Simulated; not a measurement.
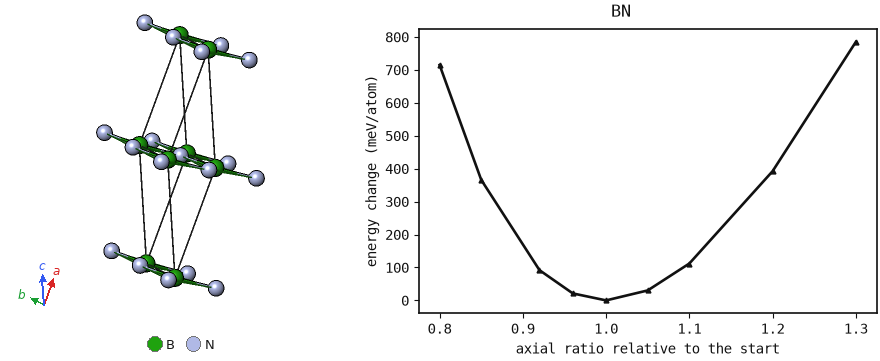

The figure shows the energy change against relative axial ratio for BN, space group Fmm2 (No. 42). The cell is drawn beside the plot.

The given structure:
```
CELL_PARAMETERS angstrom
0.00000 3.49532 2.16609
1.25163 0.00000 2.16609
1.25163 3.49532 0.00000
ATOMIC_POSITIONS crystal
B 0.00005 0.00005 0.99995
N 0.66665 0.66665 0.33335
```

Computed with an electronic-structure code: deformation of a crystal at fixed volume, lengths along the axis scaled against those across it, fractional coordinates fixed, by plane-wave density functional theory with PAW datasets, free energies less that of the undisturbed cell, pressure positive in compression; scalar-relativistic. Level: r2SCAN, no spin polarisation.

wave cutoff 500 eV; k mesh 12×12×12; occupations Gaussian; smearing width 0.05 eV; k shift (0, 0, 0) (mesh steps); start as given; path axial; axis direction (0, 0, 1) (Cartesian unit vector).

From this curve and the settings, what does the calculation give for the pressure and gap on the k mesh at the same points?

The pressure falls from 40.3 GPa at relative axial ratio 0.80 to −15.9 GPa at 1.30, and changes sign near 1.00. The gap on the k mesh stays open and runs from 4.159 eV at relative axial ratio 0.80 to 2.420 eV at 1.30, with its largest value, 4.745 eV, at 0.92.

| axial ratio relative to the start | pressure (GPa) | gap on the k mesh (eV) |
| --- | --- | --- |
| 0.80 | 40.3 | 4.159 |
| 0.85 | 25.9 | 4.503 |
| 0.92 | 11.0 | 4.745 |
| 0.96 | 4.6 | 4.596 |
| 1.00 | −0.5 | 4.325 |
| 1.05 | −5.5 | 3.979 |
| 1.10 | −9.3 | 3.650 |
| 1.20 | −13.9 | 3.025 |
| 1.30 | −15.9 | 2.420 |

Note: reference crystal is not relaxed; the atomic fractions, and in a volume scan the shape, are frozen while scaling, which makes layered, chain and framework solids too stiff.

Cost: 9 of the runs behind this (r2SCAN single point; inputs of 2 atoms) needed 5.5 to 8.6 s of wall time each (median 6.2 s), on one thread of Intel Xeon 6975P-C (Granite Rapids). Launch command: `dft run input.yaml --threads 1 --pin off --max-ram 2560MiB --backend cpu --events-out ev --progress --plain --runs-dir out`. The hosts were shared, so the times are rough. The program was a development build.
